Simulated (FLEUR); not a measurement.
## Energy of In along an even scaling of the cell

System: In (Im-3m, 1 atom in the cell).
Method: Kohn-Sham DFT of a periodic cell, PBE, all-electron, no spin polarisation (FLEUR MaX-R8.1 (later development tree)).

The 7 runs differ only in the geometry, by an even scaling of the cell at fixed fractional positions. The structure derives from a Materials Project entry.

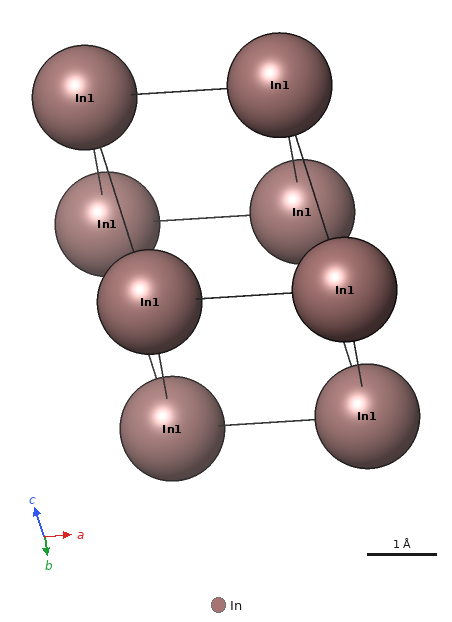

Figure 1. The structure of run 4 (spheres-only view of the cell of the calculation, seen at an oblique angle; atoms are numbered from 1 in the order of the input).

**Input of run 4**
```
<?xml version="1.0" encoding="UTF-8" standalone="no"?>
<fleurInput fleurInputVersion="0.39">
   <comment>
      In                                                                                                  
   </comment>
   <calculationSetup>
      <cutoffs Kmax="3.8" Gmax="11.8" GmaxXC="11.8" numbands="0"/>
      <scfLoop itmax="60" minDistance="0.00001" maxIterBroyd="15" imix="Anderson" alpha="0.05" precondParam="0.0" spinf="2.0" sdNocoIR="T"/>
      <coreElectrons ctail="T" frcor="F" kcrel="0" coretail_lmax="0"/>
      <xcFunctional name="pbe" relativisticCorrections="F"/>
      <magnetism jspins="1"/>
      <soc l_soc="F" theta="0.0" phi="0.0" spav="F"/>
      <expertModes spex="0" secvar="F"/>
      <geometryOptimization l_f="T" forcealpha="1.0" forcemix="BFGS" epsdisp="0.0005" epsforce="0.0002"/>
      <ldaU l_linMix="F" mixParam="0.05" spinf="1.0"/>
   </calculationSetup>
   <cell>
      <bzIntegration valenceElectrons="21.0" mode="hist" fermiSmearingEnergy="0.00183747">
         <kPointListSelection listName="default-1"/>
         <!-- k-points included here -->
         <xi:include xmlns:xi="http://www.w3.org/2001/XInclude" href="kpts.xml"> </xi:include>
      </bzIntegration>
      <!-- symmetry operations included here -->
      <xi:include xmlns:xi="http://www.w3.org/2001/XInclude" href="sym.xml"> </xi:include>
      <bulkLattice scale="1.0">
         <bravaisMatrix>
            <row-1>   -3.5574571262468848     3.5574571262468848     3.5574571262468848</row-1>
            <row-2>    3.5574571262468848    -3.5574571262468848     3.5574571262468848</row-2>
            <row-3>    3.5574571262468848     3.5574571262468848    -3.5574571262468848</row-3>
         </bravaisMatrix>
      </bulkLattice>
   </cell>
   <atomSpecies>
      <species name="Indium (In)" element="In" atomicNumber="49">
         <mtSphere radius="2.66" gridPoints="879" logIncrement="0.015"/>
         <atomicCutoffs lmax="11" lnonsphr="8"/>
         <electronConfig flipSpins="F">
            <coreConfig>(1s1/2) (2s1/2) (2p1/2) (2p3/2) (3s1/2) (3p1/2) (3p3/2) (3d3/2) (3d5/2)</coreConfig>
            <valenceConfig>(4s1/2) (4p1/2) (4p3/2) (5s1/2) (4d3/2) (4d5/2) (5p1/2) (5p3/2)</valenceConfig>
            <stateOccupation state="(5p1/2)" spinUp="0.166667" spinDown="0.166667"/>
            <stateOccupation state="(5p3/2)" spinUp="0.333333" spinDown="0.333333"/>
         </electronConfig>
         <energyParameters s="5" p="5" d="4" f="4"/>
         <lo type="SCLO" l="0" n="4" eDeriv="0"/>
         <lo type="SCLO" l="1" n="4" eDeriv="0"/>
         <lo type="SCLO" l="1" n="4" eDeriv="1"/>
         <lo type="SCLO" l="2" n="4" eDeriv="2"/>
         <lo type="SCLO" l="3" n="4" eDeriv="2"/>
      </species>
   </atomSpecies>
   <atomGroups>
      <atomGroup species="Indium (In)">
         <relPos label="                   1">.0000000000 .0000000000 .0000000000</relPos>
         <force calculate="T" relaxXYZ="TTT"/>
      </atomGroup>
   </atomGroups>
   <output dos="F" band="F" slice="F">
      <checks vchk="F" cdinf="F"/>
      <bandDOS minEnergy="-.5*Htr" maxEnergy="0.5*Htr" sigma="0.015" storeEVData="T"/>
      <vacuumDOS vacdos="F" integ="F" star="F" nstars="0" locx1="0.0" locy1="0.0" locx2="0.0" locy2="0.0" nstm="0" tworkf="0.0"/>
      <unfoldingBand unfoldBand="F" supercellX="1" supercellY="1" supercellZ="1"/>
      <plotting iplot="0" polar="F">
         <plot TwoD="T" vec1="  1.0  0.0  0.0" vec2="  0.0  1.0  0.0" vec3="  0.0  0.0  1.0" zero="  0.0  0.0  0.0" file="plot"/>
      </plotting>
      <chargeDensitySlicing numkpt="0" minEigenval="0.0" maxEigenval="0.0" nnne="0" pallst="F"/>
      <specialOutput eonly="F"/>
      <moessbauerParams electricFieldGradient="T" isomerShift="T" coreHyperfine="T" valenceHyperfine="T"/>
      <magneticCircularDichroism mcd="F" energyLo="-10.0" energyUp="0.0"/>
   </output>
  <!-- We include the file relax.xml here to enable relaxations (see documentation) -->
  <xi:include xmlns:xi="http://www.w3.org/2001/XInclude" href="relax.xml"> <xi:fallback/> </xi:include>
</fleurInput>
```

Command:
```bash
inpgen -f crystal.txt -profile fastHighL; fleur_MPI
```

Run 2 has the same physical settings and fractional positions; its lattice vectors (Å) are:
```
  -1.857083    1.857083    1.857083
   1.857083   -1.857083    1.857083
   1.857083    1.857083   -1.857083
```

**Results, with one run withheld**

| run | volume per atom (Å³) | free energy per atom, from the lowest run given (meV) |
| --- | --- | --- |
| 1 | 25.085 | 33.96 |
| 2 | 25.618 | ? |
| 3 | 26.152 | 11.53 |
| 4 | 26.686 | 5.10 |
| 5 | 27.220 | 1.30 |
| 6 | 27.753 | 0.00 |
| 7 | 28.287 | 0.88 |

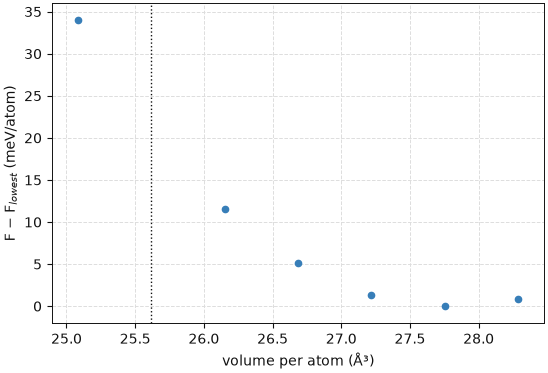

Figure 2. Free energy per atom of the runs given; the dotted line marks run 2.

What should run 2 give?

A cubic polynomial in V^(−2/3) (the Birch–Murnaghan form), fitted to the 6 runs given, misses them by at most 0.03 meV per atom. With x = V^(−2/3) − 0.11158 Å⁻², it reads F = 3.801 + 2933.5 x + 5.6987e+05 x² + 1.7223e+06 x³ (meV per atom). At run 2 it gives 21.07 meV per atom, and the run itself gives 21.07. The fit has its minimum at 27.798 Å³ per atom, where V d²F/dV² gives 33.9 GPa: the bulk modulus at this level, since symmetry fixes the shape and the positions.

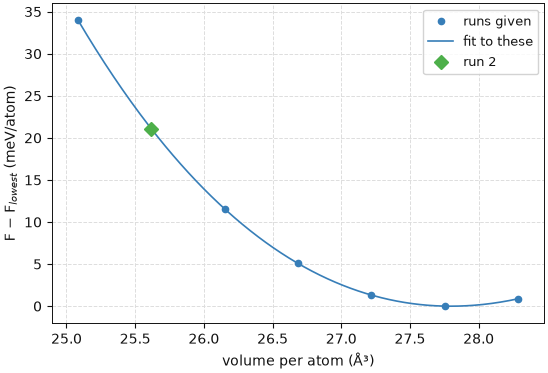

Figure 3. The fit and the withheld run.

**Output (run 2)**
```
Welcome to FLEUR        (www.flapw.de)
      MaX-Release 8.1          (www.max-centre.eu)

 ========== k-point set info ==========
 Selected k-point list: default-1
 k-point list type: mesh
 10 x 10 x 10
 Number of k points: 47

 ------------Calculation Setup---------------------------
 Number of MPI-tasks      :            1
 Number of PE/node        :            1
 Number of OMP-threads    :            1
 Most efficient MPI parallelization for:
           1          47
 Additional eigenvalue parallelization possible
 Number of basis functions:          212
 Approximate size of matrices (H+S) per k-point:         0.001 GB
 --------------------------------------------------------

 Iteration:     1   Distance:       4.18452343 me/bohr^3

 Iteration:     2   Distance:       3.88235668 me/bohr^3

 Iteration:     3   Distance:       1.77736834 me/bohr^3

 Iteration:     4   Distance:       0.17171955 me/bohr^3

 Iteration:     5   Distance:       0.17507426 me/bohr^3

 Iteration:     6   Distance:       0.02963046 me/bohr^3

 Iteration:     7   Distance:       0.00887557 me/bohr^3

 Iteration:     8   Distance:       0.00301491 me/bohr^3

 Iteration:     9   Distance:       0.00031809 me/bohr^3

 Iteration:    10   Distance:       0.00019411 me/bohr^3

 Iteration:    11   Distance:       0.00001923 me/bohr^3

 Iteration:    12   Distance:       0.00000345 me/bohr^3

 ********************************************************************
 Run finished successfully
 Stop message:
   all done
 ********************************************************************
```

Wall-clock times: PBE equation of state (6 runs), 11 to 12 s each; PBE single point, 21 s. They ran on one thread of Arm Neoverse V1. Each time covers all that its run computed. The hosts were shared with other jobs.
